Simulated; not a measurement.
SrHgO2

Input file:

```
crystal:
  lattice:
    - [1.9548313043, 1.0923276543, 6.6482233739]
    - [-2.0531074446, 1.116570383, 6.6736589988]
    - [-0.0281432512, -2.4001527902, 6.6942662958]
  atoms:
    - { symbol: Sr, position: [0.509811995, 0.499230018, 0.4920889393] }
    - { symbol: Hg, position: [-0.0059783243, -0.0031821044, 0.005290721] }
    - { symbol: O, position: [0.0953979944, 0.1066608354, 0.1095410149] }
    - { symbol: O, position: [0.9007652133, 0.8972933269, 0.893078802] }
basis:
  ecutwfc: 420
kpoints:
  mp_grid: { grid: [9, 9, 9] }
hamiltonian:
  xc: pbe
scf:
  occupations: { method: gaussian, width: 0.02 }
output:
  forces: true
  stress: true
  eigenvalues: true
  write_density: true
  write_potential: true
  elf: true
  volumetric_format: npy
```

Run with:

```sh
dft run input.yaml --threads 1 --pin off --max-ram 1331MiB --backend cpu --events-out ev --progress --plain --runs-dir out
```

Below, planes, directions and counts refer to the conventional cell (a = 4.01 Å, b = 4.02 Å, c = 7.02 Å, α = 74.80°, β = 74.24°, γ = 60.76°).

Space group P1; a structure from a database of computed crystals, not necessarily the ambient phase; changed on purpose from its base cell (all atoms moved at random, cell strained at random); not relaxed (largest force 1.1 eV/Å); computed pressure about −6 GPa in this cell.

Theory: DFT PBE, scalar-relativistic, plane waves, PAW.

What can the converged valence pseudo-density and electron localisation function tell about the bonding?

Hg–O (2.04 Å): ρ is about 0.9 e/Å³ halfway; the ELF peaks at about 0.75 in the valence shell of O, 0.6 Å from its nucleus, and is about 0.25 at the midpoint (no localised pair shows between them).
Sr–O (2.60 Å): ρ at the midpoint is about 0.21 e/Å³; the ELF is about 0.10 at the midpoint; a largely ionic contact.
Hg–O (2.11 Å): ρ is about 0.76 e/Å³ halfway; the ELF peaks at about 0.75 in the valence shell of O, 0.6 Å from its nucleus, and is about 0.25 at the midpoint (no localised pair shows between them).
Sr–O (2.67 Å): the density is about 0.18 e/Å³ at the midpoint; the ELF is about 0.05 at the midpoint; a largely ionic contact.

Metal or insulator at this level of theory?

It is gapped, with a Kohn–Sham gap of 1.8 eV at the computed k-points, an upper bound to the gap of this method.

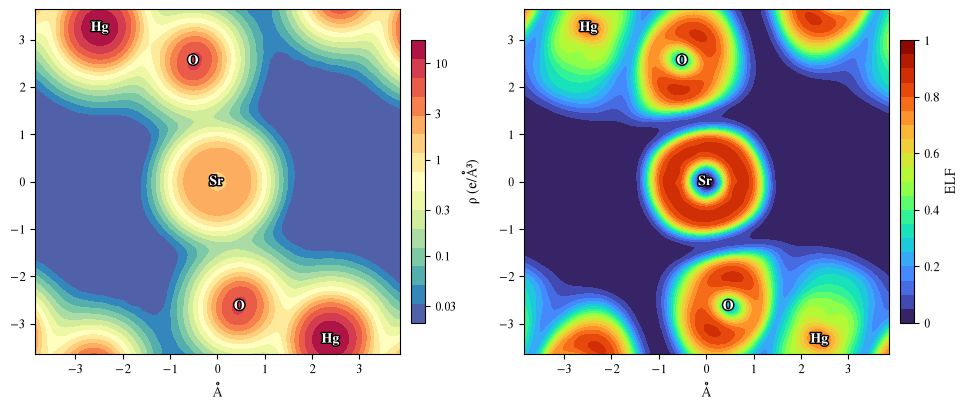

Computed valence pseudo-density and electron localisation function on the (11̄0) plane of the conventional cell, in this order. 

Core electrons are frozen (PAW), and the valence fields are smoothed inside the atomic spheres.

Timing: the PBE single point behind this (4 atoms in its input) took 84 s of wall time on one thread (processor not recorded). The program was a development build.
